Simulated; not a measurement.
**Al$_{2}$O$_{3}$: density, localisation and related maps**

Input

```
crystal:
  lattice:
    - [2.4043544273, 1.6068788171, 4.4438905597]
    - [-2.4043544273, 1.6068788171, 4.4438905597]
    - [0.0, -2.5575852103, 4.2356673583]
  atoms:
    - { symbol: Al, position: [0.8521479317, 0.8521479317, 0.8521479317] }
    - { symbol: Al, position: [0.6478520683, 0.6478520683, 0.6478520683] }
    - { symbol: Al, position: [0.1478520683, 0.1478520683, 0.1478520683] }
    - { symbol: Al, position: [0.3521479317, 0.3521479317, 0.3521479317] }
    - { symbol: O, position: [0.0561765926, 0.4438234074, 0.75] }
    - { symbol: O, position: [0.75, 0.0561765926, 0.4438234074] }
    - { symbol: O, position: [0.4438234074, 0.75, 0.0561765926] }
    - { symbol: O, position: [0.9438234074, 0.5561765926, 0.25] }
    - { symbol: O, position: [0.25, 0.9438234074, 0.5561765926] }
    - { symbol: O, position: [0.5561765926, 0.25, 0.9438234074] }
basis:
  ecutwfc: 420
kpoints:
  mp_grid: { grid: [6, 6, 6] }
hamiltonian:
  xc: pbe
scf:
  occupations: { method: gaussian, width: 0.05 }
output:
  forces: true
  stress: true
  eigenvalues: true
  write_density: true
  write_potential: true
  elf: true
  volumetric_format: npy
```

Command:

```sh
dft run input.yaml --threads 2 --pin off --max-ram 5120MiB --backend cpu --events-out ev --progress --plain --runs-dir out
```

Below, planes, directions and counts refer to the conventional cell (a = 8.34 Å, b = 4.81 Å, c = 4.95 Å, α = 90.00°, β = 118.26°, γ = 90.00°).

Space group C2/c; changed on purpose from its base cell (strain +0.1000 x Voigt [0, 0, 0, 1, 0, 0], atoms carried along); not relaxed (largest force 0.6 eV/Å); computed pressure about 3 GPa in this cell.

Computed with DFT PBE, scalar-relativistic, plane waves, PAW.

The density is the valence pseudo-density of a PAW calculation; it isn't the true density close to the nuclei.

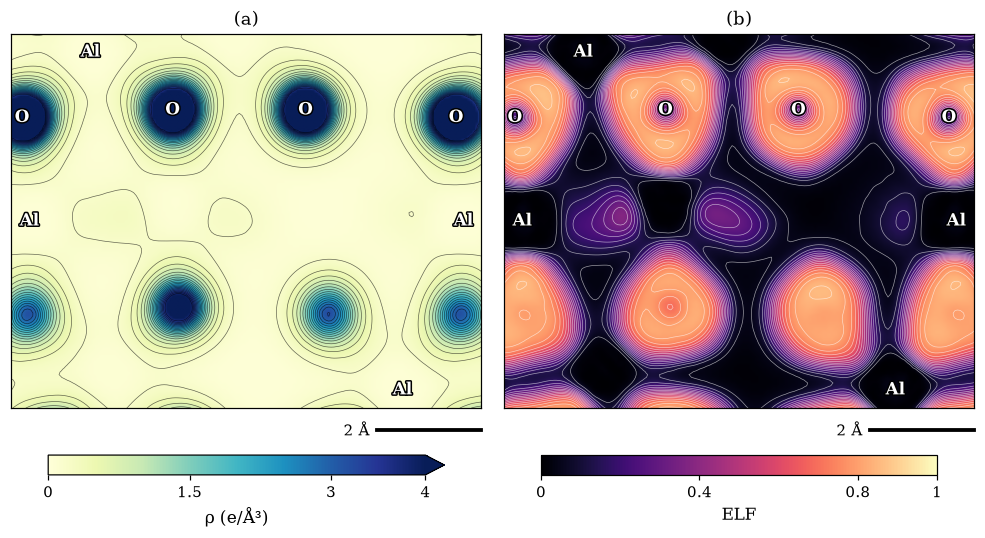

Figure 1. (a) valence pseudo-density; (b) electron localisation function on the (011) plane of the conventional cell.

What does the map show?

- Atoms in the plane: Al and O.
- Atoms just off the plane (Al, 0.4 Å away and O, 0.4 Å away) can leave unmarked features too.
- Al–O (1.81 Å): the density is about 0.71 e/Å³ at the midpoint; the ELF peaks at about 0.85 in the valence shell of O, 0.7 Å from its nucleus, and is about 0.85 at the midpoint.
- Al–O (1.94 Å): ρ at the midpoint is about 0.54 e/Å³; the ELF peaks at about 0.85 in the valence shell of O, 0.7 Å from its nucleus, and is about 0.80 at the midpoint.
- Al–O (1.99 Å): ρ at the midpoint is about 0.49 e/Å³; the ELF peaks at about 0.85 in the valence shell of O, 0.7 Å from its nucleus, and is about 0.75 at the midpoint.
- Between the atoms the lowest density in this plane is 0.03 e/Å³.

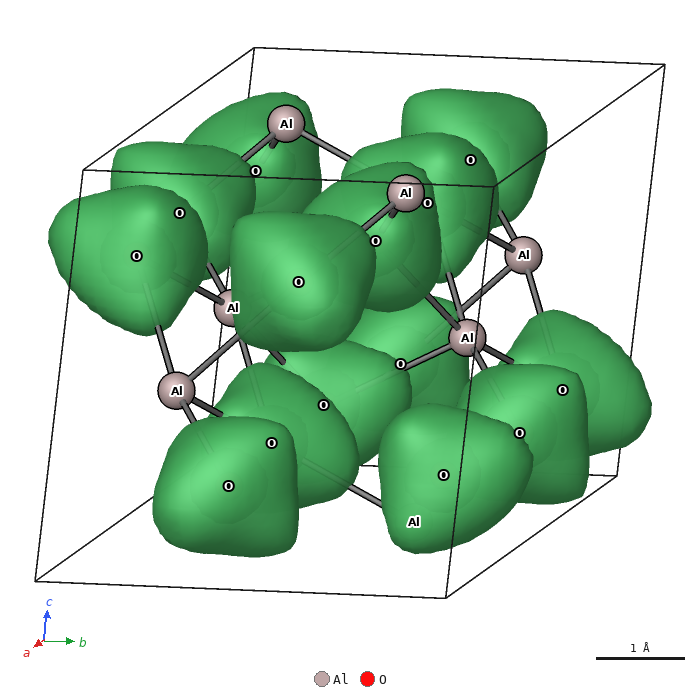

Figure 2. Isosurface of the ELF at 0.75 (green), seen slightly off an axis. Only the valence region is drawn (cores and ρ < 0.01 e/Å³ removed). Sticks mark near contacts.

Identify the bonds, lone pairs and shells in this picture.

The surface consists of twelve regions on O in which the atom's valence shell and bonds are merged, counted in one cell of 20 atoms. Any copies at cell faces, edges or corners count once. Profiles from the grid: Al–O (1.87 Å): the ELF peaks at about 0.85 in the valence shell of O, 0.7 Å from its nucleus, and is about 0.80 at the midpoint.

Does the calculation give a band gap?

It is gapped, with a Kohn–Sham gap of 5.7 eV on the k-point mesh, an upper bound to the gap of this method.

Run time: the PBE single point behind this (10 atoms in its input) took 3.5 s on 2 threads of Intel Xeon 6975P-C (Granite Rapids), with a peak memory of 0.5 GiB. The host was shared, so the time is rough. The program was a development build.
